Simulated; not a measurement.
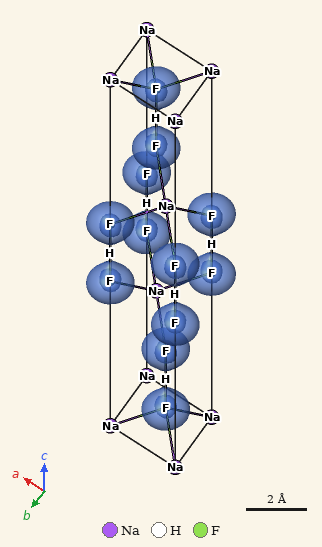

Figure. NaHF2. Isosurface of the electron localisation function at 0.75 (blue), seen at an oblique angle. Only the valence region is drawn (cores and ρ < 0.01 e/Å³ removed). Sticks mark near contacts.

Space group R-3m.

Level of theory: DFT PBEsol, scalar-relativistic, plane waves, PAW.

```
Na H F
1.0
     3.47400    0.00000    0.00000
    -1.73700    3.00857    0.00000
     0.00000    0.00000   13.75000
Na H F
3 3 6
Direct
  0.00000 0.00000 0.00000
  0.66667 0.33333 0.33333
  0.33333 0.66667 0.66667
  0.33333 0.66667 0.16667
  0.00000 0.00000 0.50000
  0.66667 0.33333 0.83333
  0.33333 0.66667 0.08427
  0.00000 0.00000 0.41760
  0.66667 0.33333 0.75093
  0.33333 0.66667 0.24907
  0.00000 0.00000 0.58240
  0.66667 0.33333 0.91573
```

**Identify the bonds, lone pairs and shells in this picture.**

The ELF exceeds this value in six regions on F in which the atom's valence shell and bonds are merged, counted in one cell of 12 atoms. Any copies at cell faces, edges or corners count once.

Values along some short contacts:
F–H (1.13 Å): the ELF peaks at about 0.80 between the atoms. Na–F (2.32 Å): the ELF is about 0.05 at the midpoint: a largely ionic contact.

**Metal or insulator at this level of theory?**

It is gapped, with a Kohn–Sham gap of 6.9 eV on the k-point mesh, an upper bound to the gap of this method.

The PBEsol single point behind this (4 atoms in its input) took 3.3 s on one thread of Arm Neoverse V2, with a peak memory of 0.33 GiB. Command: `dft run input.yaml --threads 1 --pin off --max-ram 2560MiB --backend cpu --events-out ev --progress --plain --runs-dir out`. The host was shared with other jobs. The program was a development build.
